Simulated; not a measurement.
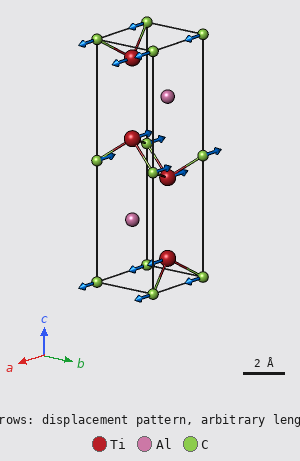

The lowest optical mode of a crystal of Ti2AlC, space group P6₃/mmc (No. 194), at the zone centre. The blue arrows give the relative displacements of the atoms. Style: ball-and-stick. Shown: the cell of the calculation, from a free direction. Only the shorter bonds are drawn.

Level of theory: DFT LDA, scalar-relativistic, plane waves, PAW.

Input
```yaml
crystal:
  lattice:
    - [3.013005236, 0.0, 0.0]
    - [-1.506502618, 2.6093390761, 0.0]
    - [0.0, 0.0, 13.5233498379]
  atoms:
    - { symbol: Ti, position: [0.3333333333, 0.6666666667, 0.0837077118] }
    - { symbol: Ti, position: [0.6666666667, 0.3333333333, 0.5837077118] }
    - { symbol: Ti, position: [0.6666666667, 0.3333333333, 0.9162922882] }
    - { symbol: Ti, position: [0.3333333333, 0.6666666667, 0.4162922882] }
    - { symbol: Al, position: [0.3333333333, 0.6666666667, 0.75] }
    - { symbol: Al, position: [0.6666666667, 0.3333333333, 0.25] }
    - { symbol: C, position: [0.0, 0.0, 0.0] }
    - { symbol: C, position: [0.0, 0.0, 0.5] }
basis:
  ecutwfc: 420
kpoints:
  mp_grid: { grid: [12, 12, 4] }
hamiltonian:
  xc: lda
scf:
  occupations: { method: fermi_dirac, width: 0.15 }
output:
  eigenvalues: true
phonons:
  method: dfpt
  eigenvectors: true
```

Launched with:
```bash
dft run input.yaml --threads 2 --pin off --max-ram 6144MiB --backend cpu --events-out ev --progress --plain --runs-dir out
```

The frequencies depend somewhat on the k-mesh and the smearing.

> Is this crystal at a minimum with respect to the drawn distortion?

Yes: this softest mode has a real frequency, and so have all others here. That speaks for this wave vector alone: the rest of the zone isn't judged here. This is the E₂u mode (doubly degenerate; one member of the set is drawn) at 12.2 meV, the lowest optical level, silent by symmetry (neither infrared- nor Raman-active). The Al atoms stay at rest; atoms of one kind move against one another, with no net shift of any sublattice; the kinetic energy is shared as Ti 89 %, C 11 %.

A run of the LDA phonon calculation behind this took 1.9 min on 2 threads of AMD EPYC 9R45 (Zen 5), with a peak memory of 2.6 GiB. The host was shared, so the time is rough. The program was a development build.
